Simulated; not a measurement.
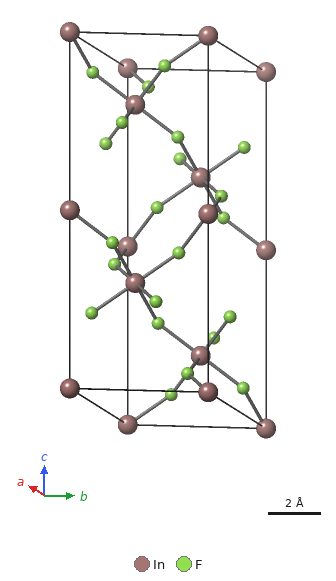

Phonons of a crystal of InF3, space group R-3c (No. 167), at the zone centre. A ball-and-stick model of the conventional cell (3 times the calculation's cell), seen from a free direction. Lengths and directions refer to the drawn axes.

These are results of an electronic-structure code, DFT PBEsol, scalar-relativistic, plane waves, PAW, not measurements. (plane-wave cutoff 420 eV; k-point mesh 6 × 6 × 6; occupations fixed; no spin polarisation)

Frequencies are those without the non-analytic (LO–TO) term.

**Give the spectrum at this point.**

The calculation's cell holds 8 atoms, so there are 21 optical modes, in 14 levels. The optical modes span 3E_g + 4E_u + 2A₂u + 2A₁u + A₁g + 2A₂g. No level is unstable.

```json
{"level": "1", "symmetry": "E_g", "frequency (cm⁻¹)": "103", "activity": "Raman-active"}
{"level": "2", "symmetry": "E_u", "frequency (cm⁻¹)": "116", "activity": "infrared-active"}
{"level": "3", "symmetry": "A₂u", "frequency (cm⁻¹)": "147", "activity": "infrared-active"}
{"level": "4", "symmetry": "E_u", "frequency (cm⁻¹)": "147", "activity": "infrared-active"}
{"level": "5", "symmetry": "A₁u", "frequency (cm⁻¹)": "148", "activity": "silent"}
{"level": "6", "symmetry": "A₁g", "frequency (cm⁻¹)": "202", "activity": "Raman-active"}
{"level": "7", "symmetry": "A₂g", "frequency (cm⁻¹)": "210", "activity": "silent"}
{"level": "8", "symmetry": "E_g", "frequency (cm⁻¹)": "253", "activity": "Raman-active"}
{"level": "9", "symmetry": "E_u", "frequency (cm⁻¹)": "285", "activity": "infrared-active"}
{"level": "10", "symmetry": "A₁u", "frequency (cm⁻¹)": "291", "activity": "silent"}
{"level": "11", "symmetry": "E_g", "frequency (cm⁻¹)": "396", "activity": "Raman-active"}
{"level": "12", "symmetry": "A₂u", "frequency (cm⁻¹)": "499", "activity": "infrared-active"}
{"level": "13", "symmetry": "E_u", "frequency (cm⁻¹)": "504", "activity": "infrared-active"}
{"level": "14", "symmetry": "A₂g", "frequency (cm⁻¹)": "584", "activity": "silent"}
```

The modes drawn as arrows (one member of each degenerate set), 6 of the levels:

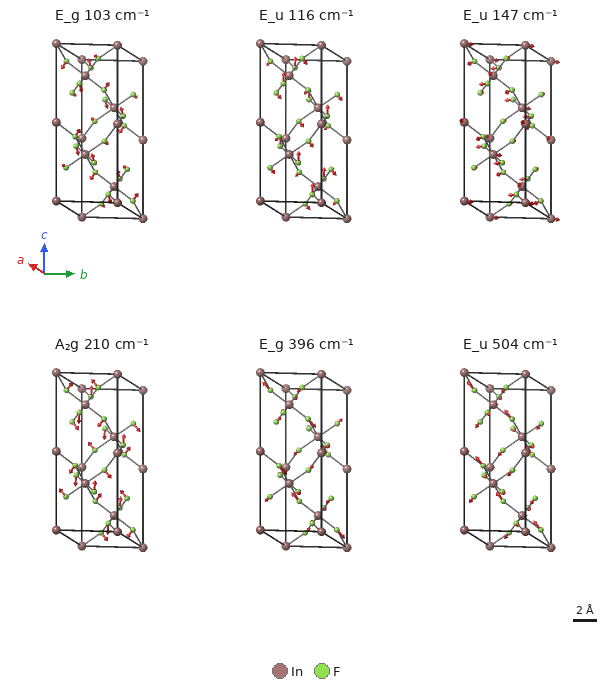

Cost: the PBEsol phonon run behind this took 4.9 min of wall time on 2 threads of Arm Neoverse V2, with a peak memory of 2.4 GiB. The command was `dft run input.yaml --threads 2 --pin off --max-ram 7168MiB --backend cpu --events-out ev --progress --plain --runs-dir out`. The host was shared, so the time is rough. The program was a development build.
